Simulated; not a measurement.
**What a change does: single-point calculation on TiO**

System: TiO (2 atoms in the cell).
Method of run 1: DFT r2SCAN, scalar-relativistic, plane waves, PAW, no spin polarisation.

The structure derives from an entry of the Crystallography Open Database. Text and figures count atoms from 1; the logs count them from 0 in places.

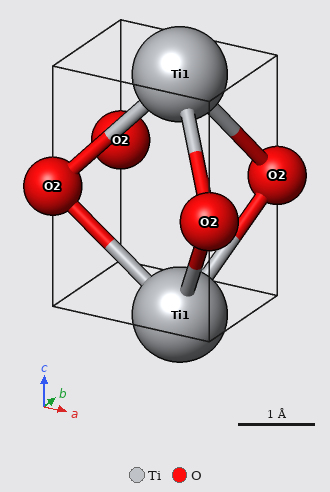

Figure 1. The structure (ball-and-stick view of the cell of the calculation, seen slightly off an axis; atoms are numbered from 1 in the order of the input). An atom can appear more than once, as a periodic image. Near neighbours in the periodic cell (some may lie outside the picture): Ti has 6 O at 2.38 Å; O has 6 Ti at 2.38 Å.

Input, run 1:
```yaml
crystal:
  lattice:
    - [3.0309987015, 0.0, 0.0]
    - [-1.5154993507, 2.6249218743, 0.0]
    - [0.0, 0.0, 3.2377]
  atoms:
    - { symbol: Ti, position: [0.6666666667, 0.3333333333, 0.0] }
    - { symbol: O, position: [0.0, 0.0, 0.5] }
basis:
  ecutwfc: 150
kpoints:
  mp_grid: { grid: [12, 12, 12] }
hamiltonian:
  xc: r2scan
scf:
  occupations: { method: gaussian, width: 0.01 }
output:
  forces: true
  stress: true
  eigenvalues: true
```

Launched with:
```bash
dft run input.yaml --threads 1 --pin off --max-ram 2560MiB --backend cpu --events-out ev --progress --plain --runs-dir out
```

Hardware: 1 thread of Arm Neoverse V1, 24 GiB of memory available, shared host.

Output, shortened to warnings, some set-up lines, iterations and results (run 1):
```
Warning: basis.ecutwfc = 150 eV is below the records' recommended 500 eV, and the density's cutoff is lower with it unless basis.ecutrho_ratio is high enough to keep the records' density cutoff: compare with a run at a higher cutoff
Basis set: ecut = 150 eV, 97 PW (Γ), exchange–correlation on 60×60×60 points (64 copies of the dense FFT grid, shifted against one another)
Symmetry: 12 space group operations
k-points: 133 of 1728 (time reversal used)
Initial density: superposition of atomic densities (neutral atoms: chi_scale 0, normalization atom), corrected by the library's trained network
[...]
SCF iter   1: F=—  HF=-3040.362653 eV  |F-HF|=—  |Δ(HF+E_count)|=         —  Δρ=3.15e-1  dr2=1.36e1  dr2_τ=1.79e0  ethr=1.77e-3  ⟨swp⟩=4.1  Hψ=7321  notcnv=0
SCF iter   2: F=—  HF=-3034.577407 eV  |F-HF|=—  |Δ(HF+E_count)|=    5.79e0  Δρ=1.40e-1  dr2=2.40e0  dr2_τ=1.75e-1  ethr=1.77e-3  ⟨swp⟩=2.0  Hψ=4519  notcnv=0  defer=3
SCF iter   3: F=—  HF=-3033.861698 eV  |F-HF|=—  |Δ(HF+E_count)|=   7.16e-1  Δρ=6.30e-2  dr2=1.41e0  dr2_τ=1.10e-1  ethr=1.77e-3  ⟨swp⟩=2.5  Hψ=4506  notcnv=0  defer=2
SCF iter   4: F=—  HF=-3033.543235 eV  |F-HF|=—  |Δ(HF+E_count)|=   3.18e-1  Δρ=1.27e-2  dr2=1.22e-2  dr2_τ=3.79e-3  ethr=1.77e-3  ⟨swp⟩=2.4  Hψ=3829  notcnv=0  defer=6
SCF iter   5: F=—  HF=-3033.582273 eV  |F-HF|=—  |Δ(HF+E_count)|=   3.90e-2  Δρ=2.68e-3  dr2=1.54e-3  dr2_τ=1.05e-4  ethr=6.78e-5  ⟨swp⟩=2.0  Hψ=3920  notcnv=0  defer=6
SCF iter   6: F=—  HF=-3033.581829 eV  |F-HF|=—  |Δ(HF+E_count)|=   4.44e-4  Δρ=6.04e-4  dr2=8.37e-5  dr2_τ=2.33e-6  ethr=8.58e-6  ⟨swp⟩=2.1  Hψ=2981  notcnv=0  defer=6
SCF iter   7: F=—  HF=-3033.581842 eV  |F-HF|=—  |Δ(HF+E_count)|=   1.32e-5  Δρ=1.62e-4  dr2=6.71e-6  dr2_τ=4.48e-7  ethr=4.65e-7  ⟨swp⟩=2.1  Hψ=2162  notcnv=0  defer=6
SCF iter   8: F=—  HF=-3033.581841 eV  |F-HF|=—  |Δ(HF+E_count)|=   1.59e-6  Δρ=3.73e-5  dr2=3.45e-7  dr2_τ=1.83e-8  ethr=3.73e-8  ⟨swp⟩=2.0  Hψ=2371  notcnv=0  defer=6
SCF iter   9: F=-3033.581840 eV  HF=-3033.581840 eV  |F-HF|=6.02e-10  |Δ(HF+E_count)|=   1.13e-7  Δρ=3.08e-6  dr2=1.76e-9  dr2_τ=5.94e-11  ethr=5.56e-10  ⟨swp⟩=3.8  Hψ=4966  …
SCF 1 converged in 9 iterations: F = -3033.581840 eV  dr2 = 1.76e-9
SCF converged after 9 iterations
Free energy (F): -3033.581840 eV
Harris-Foulkes:  -3033.581840 eV  (|F-HF|=6.02e-10)
Internal energy: -3033.581769 eV  (E = F + TS)
E sigma→0 (E₀):  -3033.581805 eV
Entropy (-TS):   -0.000072 eV (-0.036 meV/atom)
Fermi energy:    12.547530 eV
--- Per-component energies (eV) ---
  E_band       = -225.631882
  E_kinetic    = 474.962011
  E_local      = -1011.263816  (includes V_loc(G=0)·N_el)
  E_nonlocal   = 17.951551
  E_hartree    = 363.562064
  E_xc         = -177.423286
  E_vxc        = -254.285422  (∫ρ·V_xc dr)
  E_paw        = -1192.959108  (= ΣΔE_a)
  E_vpaw       = -196.929628  (= ΣTr[D̂ρ^β])
  E_aug_tail   = 0.044969  (compensation charges beyond the density's cutoff)
  E_vtau       = 16.763066  (kinetic-family band-sum trace: ∫τ·v_τ [+ j·A + Jᵃ·Aᵃ] dr)
  E_ewald      = -1508.170757
  E_core_change = -0.285398  (= ΣΔE_core)
  E_smearing   = -0.000072  (= −TS)
  E_closure    = -0.000000  (closes the sum)
  Σ components = -3033.581840   (vs F -3033.581840, Δ=0.00e0)
--- Forces (eV/Å), atoms counted from 1 ---
  atom   1  Ti    -0.00000000     0.00000000     0.00000000
  atom   2  O      0.00000000    -0.00000000     0.00000000
  max |Σ_I F_I| component: 6.48e-17 eV/Å
--- Stress (GPa, compression-positive) ---
      -67.162958       0.000000       0.000000
        0.000000     -67.162958       0.000000
        0.000000       0.000000     -98.846316
  P = ⅓ Tr σ = -77.7241 GPa (-777.241 kbar)
```

Run 2 used a changed input.

The two runs side by side:

| quantity | run 1 | run 2 |
| --- | --- | --- |
| outcome | converged | converged |
| free energy per atom (eV) | −1516.7909 | −1537.3315 |
| gap on the mesh (eV) | 0.00 | 0.17 |
| pressure (GPa) | −77.72 | −39.61 |
| largest force (eV/Å) | 0.000 | 0.000 |
| SCF iterations | 9 | 8 |
| irreducible k-points | 133 | 133 |
| plane waves at Γ | 97 | 575 |
| wall time (shared host) | 3.1 s | 9.2 s |

Which change of the input explains these differences?

The change (lines with − go, lines with + come):
```diff
-  ecutwfc: 150
+  ecutwfc: 460
```

The free energy of run 2 is 20540.6 meV per atom lower, which measures how much it depends on this numerical setting. A gap of 0.17 eV opens on the mesh, where run 1 has none. The pressure goes from −77.72 to −39.61 GPa. More plane waves can only lower the energy of a fixed Hamiltonian, so the higher cutoff gives the lower value. The lower cutoff gives the lower pressure, as an incomplete plane-wave basis does (Pulay stress). The SCF takes 8 iterations against 9. The plane waves at Γ go from 97 to 575. On the same kind of shared host run 2 took about 3 times as long.

Output, shortened to warnings, some set-up lines, iterations and results (run 2):
```
Warning: basis.ecutwfc = 460 eV is below the records' recommended 500 eV, and the density's cutoff is lower with it unless basis.ecutrho_ratio is high enough to keep the records' density cutoff: compare with a run at a higher cutoff
Basis set: ecut = 460 eV, 575 PW (Γ), exchange–correlation on 96×96×96 points (64 copies of the dense FFT grid, shifted against one another)
Symmetry: 12 space group operations
k-points: 133 of 1728 (time reversal used)
Initial density: superposition of atomic densities (neutral atoms: chi_scale 0, normalization atom), corrected by the library's trained network
[...]
SCF iter   1: F=—  HF=-3074.616262 eV  |F-HF|=—  |Δ(HF+E_count)|=         —  Δρ=2.56e-2  dr2=2.00e-1  dr2_τ=6.64e-2  ethr=1.77e-3  ⟨swp⟩=4.6  Hψ=8013  notcnv=0
SCF iter   2: F=—  HF=-3074.708182 eV  |F-HF|=—  |Δ(HF+E_count)|=   9.19e-2  Δρ=3.18e-2  dr2=2.50e-1  dr2_τ=3.01e-2  ethr=1.11e-3  ⟨swp⟩=2.8  Hψ=4364  notcnv=0
SCF iter   3: F=—  HF=-3074.661211 eV  |F-HF|=—  |Δ(HF+E_count)|=   4.70e-2  Δρ=5.49e-3  dr2=4.35e-3  dr2_τ=4.91e-4  ethr=1.11e-3  ⟨swp⟩=2.0  Hψ=3318  notcnv=0
SCF iter   4: F=—  HF=-3074.662733 eV  |F-HF|=—  |Δ(HF+E_count)|=   1.52e-3  Δρ=2.71e-3  dr2=8.29e-4  dr2_τ=1.79e-4  ethr=2.42e-5  ⟨swp⟩=2.4  Hψ=2732  notcnv=0
SCF iter   5: F=—  HF=-3074.663092 eV  |F-HF|=—  |Δ(HF+E_count)|=   3.59e-4  Δρ=4.18e-4  dr2=6.17e-5  dr2_τ=2.91e-6  ethr=4.61e-6  ⟨swp⟩=2.3  Hψ=2856  notcnv=0
SCF iter   6: F=—  HF=-3074.663083 eV  |F-HF|=—  |Δ(HF+E_count)|=   9.22e-6  Δρ=2.21e-4  dr2=1.54e-5  dr2_τ=8.60e-7  ethr=3.43e-7  ⟨swp⟩=2.0  Hψ=2315  notcnv=0
SCF iter   7: F=—  HF=-3074.663081 eV  |F-HF|=—  |Δ(HF+E_count)|=   2.01e-6  Δρ=8.64e-5  dr2=2.36e-6  dr2_τ=4.43e-8  ethr=8.58e-8  ⟨swp⟩=1.2  Hψ=1760  notcnv=0
SCF iter   8: F=-3074.663081 eV  HF=-3074.663081 eV  |F-HF|=2.64e-8  |Δ(HF+E_count)|=   3.37e-7  Δρ=1.05e-5  dr2=3.58e-8  dr2_τ=4.60e-10  ethr=5.56e-10  ⟨swp⟩=3.1  Hψ=6143  …
SCF 1 converged in 8 iterations: F = -3074.663081 eV  dr2 = 3.58e-8
SCF converged after 8 iterations
Free energy (F): -3074.663081 eV
Harris-Foulkes:  -3074.663081 eV  (|F-HF|=2.64e-8)
Internal energy: -3074.663081 eV  (E = F + TS)
E sigma→0 (E₀):  -3074.663081 eV
Fermi energy:    11.833676 eV
--- Per-component energies (eV) ---
  E_band       = -197.010837
  E_kinetic    = 440.346474
  E_local      = -1105.754746  (includes V_loc(G=0)·N_el)
  E_nonlocal   = 54.645622
  E_hartree    = 424.244442
  E_xc         = -164.494046
  E_vxc        = -235.842929  (∫ρ·V_xc dr)
  E_paw        = -1215.196527  (= ΣΔE_a)
  E_vpaw       = -214.788055  (= ΣTr[D̂ρ^β])
  E_aug_tail   = 0.001856  (compensation charges beyond the density's cutoff)
  E_vtau       = 15.892696  (kinetic-family band-sum trace: ∫τ·v_τ [+ j·A + Jᵃ·Aᵃ] dr)
  E_ewald      = -1508.170757
  E_core_change = -0.285398  (= ΣΔE_core)
  E_smearing   = -0.000000  (= −TS)
  E_closure    = 0.000000  (closes the sum)
  Σ components = -3074.663081   (vs F -3074.663081, Δ=0.00e0)
--- Forces (eV/Å), atoms counted from 1 ---
  atom   1  Ti    -0.00000000     0.00000000     0.00000000
  atom   2  O      0.00000000    -0.00000000     0.00000000
  max |Σ_I F_I| component: 1.39e-17 eV/Å
--- Stress (GPa, compression-positive) ---
      -32.525799       0.000000       0.000000
        0.000000     -32.525799       0.000000
        0.000000       0.000000     -53.779079
  P = ⅓ Tr σ = -39.6102 GPa (-396.102 kbar)
```

For both runs: Warnings: the cutoff is below the recommended one.
